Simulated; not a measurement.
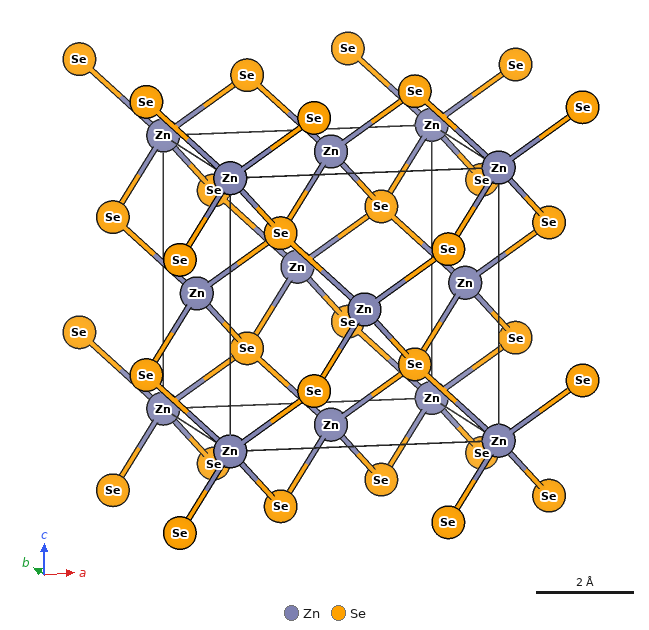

The figure gives a ball-and-stick picture of the atoms, viewed slightly off an axis. One conventional unit cell is framed, with atoms on its boundary repeated. Bonded atoms from the next cells complete the picture.

ZnSe, space group F-43m (No. 216), a = 5.73 Å, b = 5.73 Å, c = 5.73 Å, α = 90.00°, β = 90.00°, γ = 90.00°.

The numbers come from DFT PBE, scalar-relativistic, plane waves, PAW, using plane waves to 420 eV, k-points about 0.24 Å⁻¹ apart, no spin polarisation.

**Is the electronic structure metallic or gapped?**

A semiconductor at this level, with a gap of 1.15 eV on the k-mesh (the true edges may lie between mesh points, so the gap can be somewhat smaller).

**What is the electronic dielectric constant?**

ε∞ averages 7.4.

Origin of the cell: a structure as deposited in the Crystallography Open Database. Earlier steps of the study, as a rule a relaxation of our own, may have changed the cell and positions, so they can lie some per cent off the listed ones. It went into a calculation with the program.

The PBE phonon run behind this took 8.8 min of wall time on one thread of Arm Neoverse V1, with a peak memory of 1.2 GiB. Launch command: `dft run input.yaml --threads 1 --pin off --max-ram 2560MiB --backend cpu --events-out ev --progress --plain --runs-dir out`. The host was shared with other jobs. The program was a development build.
